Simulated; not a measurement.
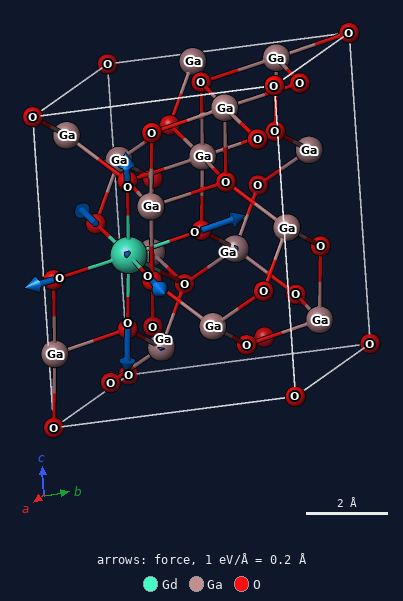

Starting geometry of a defect cell of composition GdGa$_{15}$O$_{24}$ with the computed forces as blue arrows. Style: ball-and-stick. Shown: the cell of the calculation (origin shifted), slightly off an axis.

All numbers below come from DFT PBE, scalar-relativistic, plane waves, PAW. (plane-wave cutoff 420 eV; k-point mesh 2 × 2 × 2; occupations gaussian; smearing width 0.02 eV; mesh shifted by (0.5, 0.5, 0.5); collinear spin; atoms relaxed in a fixed cell; force threshold 0.03 eV/Å; at most 40 steps)

Q: Is this structure relaxed? If not, where do the atoms go?

A: It isn't relaxed: the largest force vector, on O atoms, is 6.12 eV/Å. The final displacements follow the starting forces only in part (cosine between the two patterns 0.77). After 4 accepted moves (5 points after the start) the energy has fallen by 3.410 eV per cell of the calculation. The largest force component goes from 6 to 0.009 eV/Å. The line search rejected the trial step at point 3 of the run, counted from 0. The largest moves, 0.33 Å, are those of O atoms. Largest moves by element: O 0.33 Å, Gd 0.18 Å, Ga 0.15 Å. The cell stays as it was. Some distances before and after: Gd–O 3.450 → 3.062 Å, Gd–O 2.042 → 2.325 Å, Gd–O 2.108 → 2.358 Å, Gd–O 1.967 → 2.199 Å. Among the angles between lasting bonds that change: Gd–O–Ga 122.0° → 108.2°, O–Gd–O 169.7° → 159.9°, O–Ga–O 81.0° → 90.6°.

Limits of the set-up: the periodic images lie only 7.6 Å apart, so the values are limited by the cell's size.

The PBE relaxation behind this (40 atoms in its input) took 2.5 min on 8 threads of Arm Neoverse V2, with a peak memory of 3.8 GiB. The command was `dft run input.yaml --threads 8 --pin off --max-ram 16384MiB --backend cpu --events-out ev --progress --plain --runs-dir out`. The host was shared with other jobs. The program was a development build.
